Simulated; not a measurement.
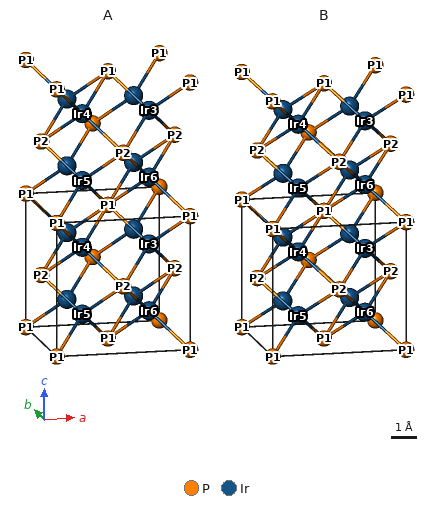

Two geometries of crystalline PIr2 (set up in Fm-3m): one is the relaxed structure, the other was perturbed away from it. The picture is a ball-and-stick view of the conventional cell (2 times the calculation's cell), repeated 1 × 1 × 2 with one cell outlined, seen slightly off an axis. Lengths and directions refer to the drawn axes.

Level of theory: DFT PBEsol, scalar-relativistic, plane waves, PAW. Settings: plane-wave cutoff 420 eV; k-point mesh 10 × 10 × 6; occupations gaussian; smearing width 0.1 eV; no spin polarisation.

Which is the distorted one, and what does the distortion cost?

Structure B is the perturbed one. Strain along c alone, −4.5 %, is applied. Symmetry leaves the atoms no freedom, so this is a single point. Some distances before and after: Ir–P 2.396 → 2.360 Å. The space group (tolerance 0.01 Å) goes from Fm-3m (No. 225) to I4/mmm (No. 139). The energy rises by 62.4 meV per atom. Pressure: 0.1 GPa before, 16.6 GPa after. The principal stresses (compression positive) are 34.4 GPa along c and 7.7 GPa across it. All forces vanish by symmetry.

Time and hardware: two of the runs behind this (PBEsol single point; inputs of 6 atoms) needed 7.6 s of wall time each, on one thread of Intel Xeon 6975P-C (Granite Rapids). Launch command: `dft run input.yaml --threads 1 --pin off --max-ram 2560MiB --backend cpu --events-out ev --progress --plain --runs-dir out`. The hosts were shared, and the program was a development build.
